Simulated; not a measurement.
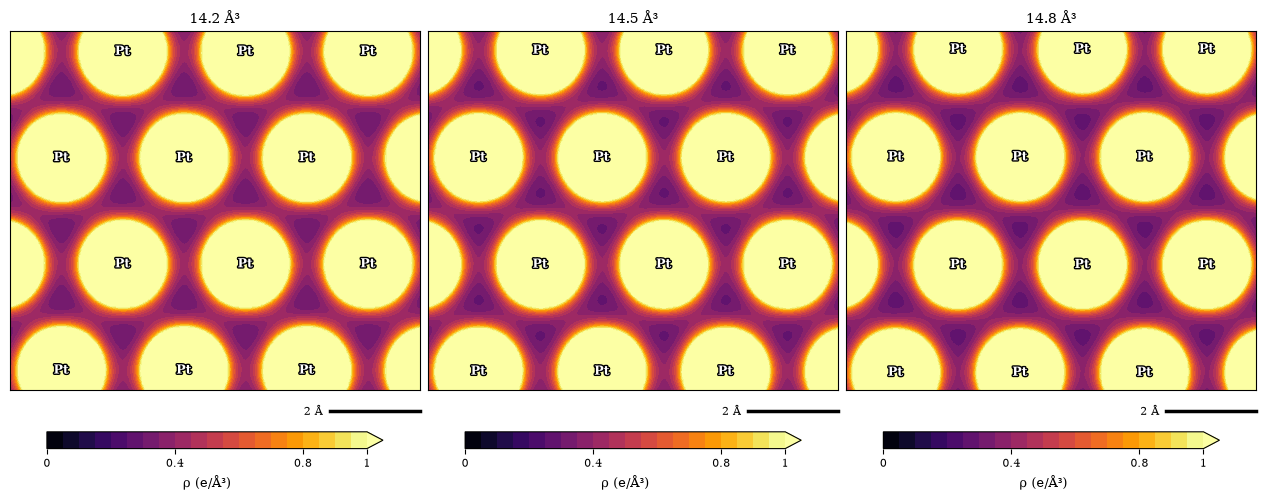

Pt. The valence pseudo-density of cells scaled evenly to different volumes (given per atom above each panel), on the (001) plane of each (indices in the axes of the cell below), at one length scale and on one colour scale.

All numbers below come from Kohn-Sham DFT of a periodic cell, RPBE, spin-orbit coupling, built-in PAW.

Core electrons are frozen (PAW), and the valence fields are smoothed inside the atomic spheres.

The largest cell:

```
CELL_PARAMETERS angstrom
0.00000 1.97389 1.97389
1.97389 0.00000 1.97389
1.97389 1.97389 0.00000
ATOMIC_POSITIONS crystal
Pt 0.00000 0.00000 0.00000
```

| volume (Å³/atom) | Pt–Pt contact in the plane (Å) | ρ at its midpoint (e/Å³) | pressure (GPa) | 
| --- | --- | --- | --- |
| 14.18 | 2.717 | 0.418 | 36.1 | 
| 14.48 | 2.736 | 0.403 | 27.8 | 
| 14.78 | 2.755 | 0.389 | 20.5 | 
| 15.08 | 2.773 | ? | ? | 
| 15.38 | 2.791 | 0.362 | 8.3 | 

> What values belong in the row with question marks?

Over the known rows ln ρ falls by 1.94 per Å of Pt–Pt distance (a least-squares line), which gives 0.375 e/Å³ at 2.773 Å; the calculation gives 0.375 e/Å³. For the pressure, a straight line in volume between the neighbouring rows gives 14.4 GPa; the calculation gives 14.1, lower because pressure rises ever faster on compression.

Cost: 5 timed runs behind this (RPBE single point with spin-orbit coupling) took 2.1 to 2.5 s of wall time each (median 2.2 s), on 2 threads of AMD EPYC 7R43 (Zen 3). Launch command: `dft run input.yaml --threads 2 --pin off --max-ram 5632MiB --backend cpu --events-out ev --progress --plain --runs-dir out`. The hosts were shared with other jobs. The program was a development build.
